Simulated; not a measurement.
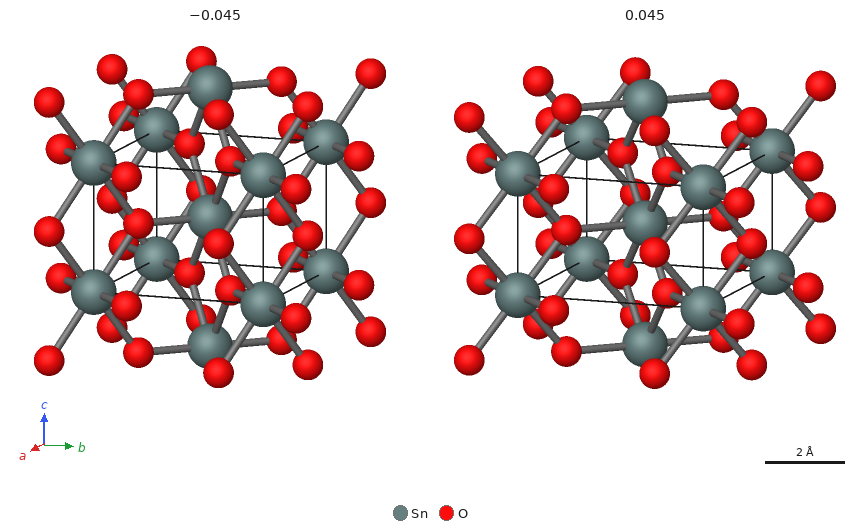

A crystal of SnO2 (set up in P4_2/mnm), under biaxial strain in the a–b plane (c and atoms relaxed), with energies (extrapolated to zero smearing) counted from the relaxed crystal, which is the row at zero. The picture shows the first and the last member. A ball-and-stick model of the cell of the calculation, seen slightly off an axis.

Computed with an electronic-structure code: DFT PBE, scalar-relativistic, plane waves, PAW. (plane-wave cutoff 420 eV; k-point mesh 6 × 6 × 8; occupations gaussian; smearing width 0.02 eV; no spin polarisation; force threshold 0.008 eV/Å)

| strain | energy (meV/atom) | a (Å) | c (Å) | band gap (eV) |
| --- | --- | --- | --- | --- |
| −0.045 | 46.11 | 4.610 | 3.358 | 1.09 |
| −0.03 | ? | ? | ? | ? |
| −0.015 | 4.84 | 4.755 | 3.273 | 0.80 |
| 0.0 | 0.00 | 4.827 | 3.238 | 0.68 |
| 0.015 | 4.43 | 4.900 | 3.207 | 0.58 |
| 0.03 | 16.94 | 4.972 | 3.180 | 0.50 |
| 0.045 | 36.37 | 5.044 | 3.157 | 0.45 |

> Estimate the missing row from the others, and compare with the calculation.

A parabola through three neighbouring rows (−0.045, −0.015, 0.0) gives, with Lagrange weights, (0.3333)(46.11) + (1.0000)(4.84) + (−0.3333)(0.00) = 20.21 meV/atom. The calculation gives 19.98 meV/atom (a = 4.682 Å, c = 3.313 Å). The estimate is 0.23 meV/atom too high. For the gap a parabola through the rows −0.045, −0.015, 0.0 gives 0.94 eV, and the calculation 0.94 eV (semilocal gaps, lower than measured ones as a rule). From the first member to the last: O–Sn 2.006 → 2.204 Å, O–Sn 2.095 → 2.086 Å.

The whole series:

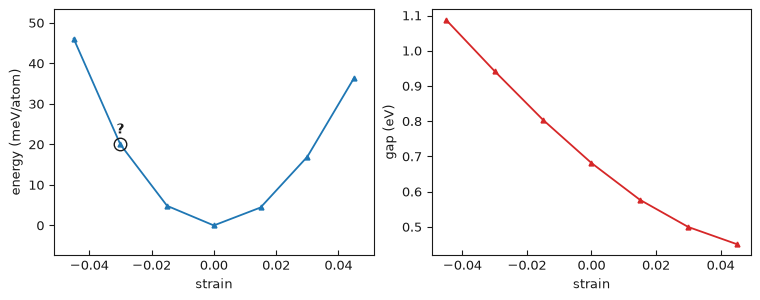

Whether another phase lies lower wasn't checked.

Wall-clock times with 6 atoms in the input, where recorded: PBE single point, 4.2 s on one thread of AMD EPYC 7R13 (Zen 3); PBE cell relaxation (6 runs), 22 to 26 s each on one thread of Intel Xeon 6975P-C (Granite Rapids). Launch command: `dft run input.yaml --threads 1 --pin off --max-ram 2560MiB --backend cpu --events-out ev --progress --plain --runs-dir out`. The times give a sense of scale, and aren't a controlled comparison. The hosts were shared with other jobs. The program was a development build.
